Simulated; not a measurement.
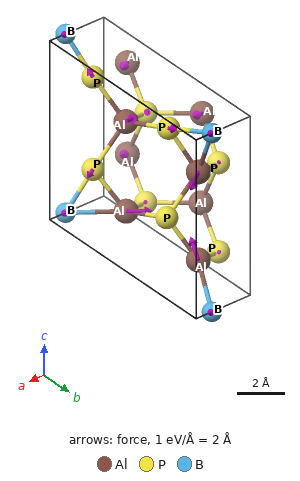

Starting geometry of a defect cell of composition Al$_{8}$BP$_{8}$ (cell charge +1) with the computed forces as purple arrows. Style: ball-and-stick. Shown: the cell of the calculation, slightly off an axis.

Case: B interstitial, charge +1, atoms relaxed at the host's cell.

Theory: DFT PBE, scalar-relativistic, plane waves, PAW. Set-up: plane-wave cutoff 420 eV; k-point mesh 2 × 2 × 2; occupations gaussian; smearing width 0.01 eV; no spin polarisation; atoms relaxed in a fixed cell; force threshold 0.025 eV/Å; at most 45 steps.

> What follows when this structure is relaxed?

It isn't relaxed: the largest force vector, on Al atoms, is 0.58 eV/Å. The atoms end up moving mostly along the starting forces (cosine between the two patterns 0.90). The largest moves, 0.059 Å, are those of P atoms. Largest moves by element: P 0.059 Å, Al 0.054 Å, B 0.011 Å. The lattice vectors keep their values. Some distances before and after: Al–P 2.486 → 2.561 Å, B–P 2.219 → 2.158 Å, Al–B 2.624 → 2.672 Å, Al–P 2.378 → 2.346 Å. Among the angles between lasting bonds that change: P–Al–P 104.3° → 99.6°, Al–P–Al 106.0° → 103.2°, Al–P–Al 111.7° → 114.0°. After 4 accepted moves (5 points after the start) the energy has fallen by 0.105 eV per cell of the calculation. Largest force component: 0.53 eV/Å at the start, 0.025 eV/Å at the end. The line search rejected the trial step at point 4 of the run, counted from 0. Cost: 8.4 s on 4 threads of Intel(R) Xeon(R) Processor @ 2.70GHz, with other jobs on the host, peak memory 0.71 GiB.

Limits of the set-up: the periodic images lie only 6.4 Å apart, so the values are limited by the cell's size; the cell is charged, on a uniform background, and energies carry no finite-size correction.
